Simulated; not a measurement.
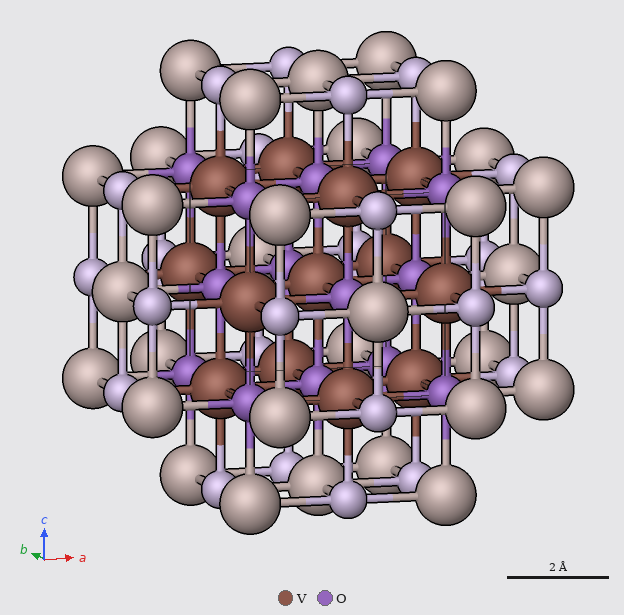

Drawn in the ball-and-stick manner and seen slightly off an axis. The lines enclose the conventional unit cell; boundary atoms appear with their images. Outside the box, the atoms bonded to those within are drawn, in fainter colours.

Lattice: a = 4.071 Å, b = 4.071 Å, c = 4.071 Å, α = 90.00°, β = 90.00°, γ = 90.00°.

A stick is drawn for O–V up to 2.56 Å (cut-off distances).

What ratio of elements does the structure have?

Answer. VO. The cell holds 4 V, 4 O, counting shared atoms by their share.

What are the crystal system and the lattice centring?

Answer. Face-centred cubic.

Give the space group.

Answer. Fm-3m (No. 225), with V on 4b and O on 4a.

Structure type?

Answer. Rock salt (NaCl type).

In how many dimensions do the bonds extend?

Answer. The bonds build a three-dimensional framework.

The starting point was a structure as deposited in the Crystallography Open Database. Earlier steps of the study may have refined or changed the cell and positions. It was run through an electronic-structure code as a DFT input.

At this level of theory the cell isn't at rest (compressed, at 24 GPa), so its distances can differ from those at equilibrium, the more so the softer the solid.

Run time: the run behind this (2 atoms in its input) took 90 s on one thread (processor not recorded). The program was a development build.
